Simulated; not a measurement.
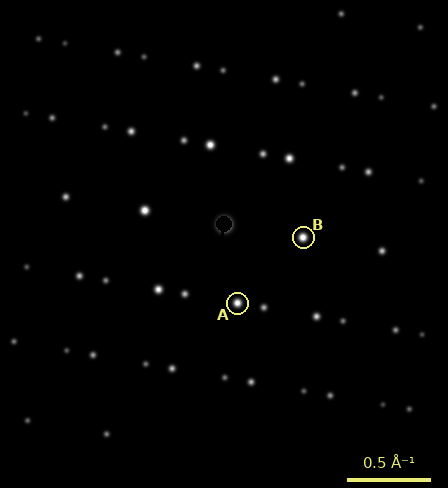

Computed electron diffraction pattern, 300 kV, single scattering only, B = 0.3 Å². Two individuals of a reflection twin are superposed (a geometric construction: whether this twin forms is not tested; the second individual is smaller and so fainter). Crystal: Fe, space group Fm-3m (No. 225), a = 3.58 Å, zone axis [110]. Structure: the input geometry of an electronic-structure calculation (not necessarily at equilibrium).

In the first individual spot A is -1 1 -1 and spot B is -1 1 1.

Q: On which plane is the crystal twinned?

A: (1-1-1). The spot positions of the combined pattern are mirror-symmetric about the row through 1 -1 -1 (d = 2.069 Å), which both individuals share, while a single individual has only symmetry 2mm without that mirror line. Friedel's law adds the mirror line at right angles, so a twin on (1-12) would give the same picture; the more widely spaced plane was used.

Q: Which other reflections coincide?

A: Within the frame only the reflections of the common row coincide.

Time and hardware: the calculation behind this (2 atoms in its input) took 30 s of wall time on 2 threads (processor not recorded). The program was a development build.
